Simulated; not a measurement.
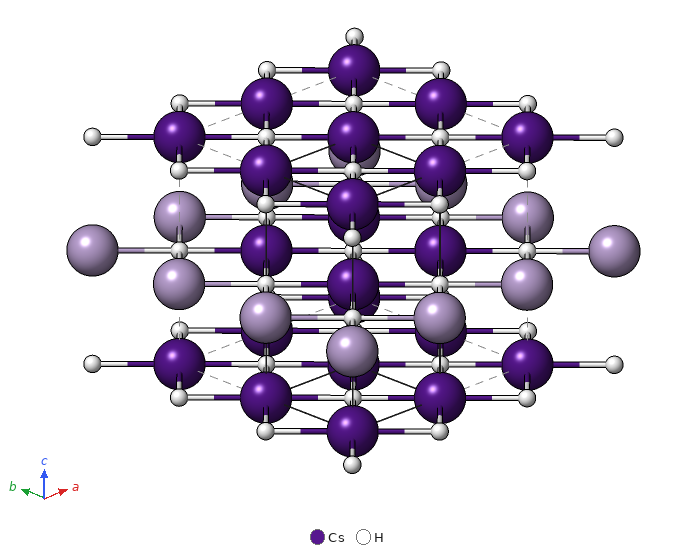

View from a general direction, drawn as a ball-and-stick model. The picture spans 2×2×1 cells, one conventional unit cell being drawn with solid lines. Bonded atoms from the next cells complete the picture, in fainter colours. Cell: a = 4.017 Å, b = 4.017 Å, c = 8.032 Å, α = 90.00°, β = 90.00°, γ = 90.00°.

The stoichiometry is CsH. Space group: I4/mmm (No. 139). Lattice: body-centred tetragonal. Content of the cell: 2 Cs, 2 H (Z = 2). Cs is coordinated by four H in a square planar arrangement at about 2.8 Å. Each H has four Cs in a square planar arrangement at about 2.8 Å. The contacts within bonding distance build CsH layers parallel to (001).

The structure was taken from a structure as deposited in the Crystallography Open Database. The cell was then strained or its atoms displaced on purpose. An electronic-structure calculation with the program was run on it.

Cost: the r2SCAN single point behind this (2 atoms in its input) took 5.3 s of wall time on one thread (processor not recorded). The program was a development build.
